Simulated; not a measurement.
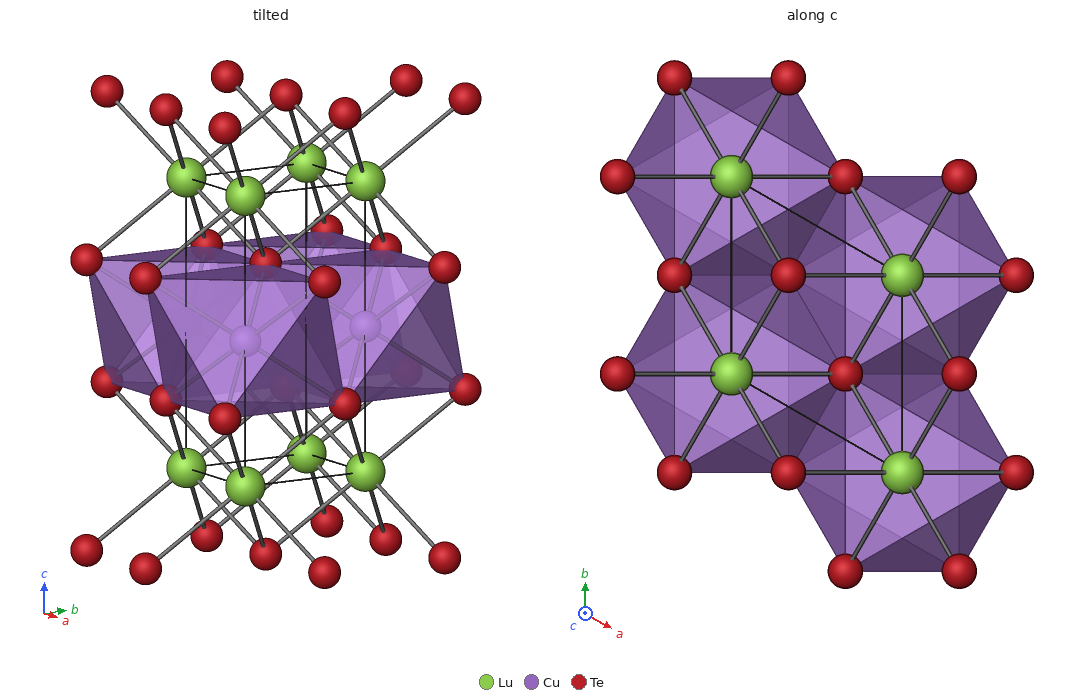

The image is a polyhedral drawing of a crystal, viewed slightly off an axis and along the c axis. Atoms at the boundary of the conventional unit cell (the box) are drawn once for each face, edge or corner they touch. A few atoms beyond the faces are included.

LuCuTe2, space group P-3m1 (No. 164), a = 4.163 Å, b = 4.163 Å, c = 6.668 Å, α = 90.00°, β = 90.00°, γ = 120.00°. The initial geometry was a structure listed in the Materials Project. The cell was then strained or its atoms displaced on purpose. A calculation with the program used it as input.

This one geometry was computed with an electronic-structure code (DFT, plane waves, PAW) at three levels of theory: PBE, HSE06 and r2SCAN. It was relaxed with r2SCAN and then strained.

How does the band gap change with the level of theory?

PBE: a gap of 0.19 eV, indirect; r2SCAN: a gap of 0.46 eV, indirect; HSE06: a gap of 0.92 eV, indirect.

Collect the results in a table.

| level | cutoff (eV) | k-mesh of the run's cell | gap (eV) | pressure (GPa) |
| --- | --- | --- | --- | --- |
| PBE | 420 | 12×12×4 | 0.19 | 1.1 |
| HSE06 | 420 | 6×6×4 | 0.92 | 1.4 |
| r2SCAN | 500 | 12×12×4 | 0.46 | 0.4 |

Gaps are taken on the k-mesh or band path of each run.

Wall times with 4 atoms in the input: PBE single point, 12 s; r2SCAN single point, 30 s; HSE06 single point, 4.7 min. They ran on 4 threads of Arm Neoverse N1. Each time covers all that its run computed. The hosts were shared, so the times are rough. The program was a development build.
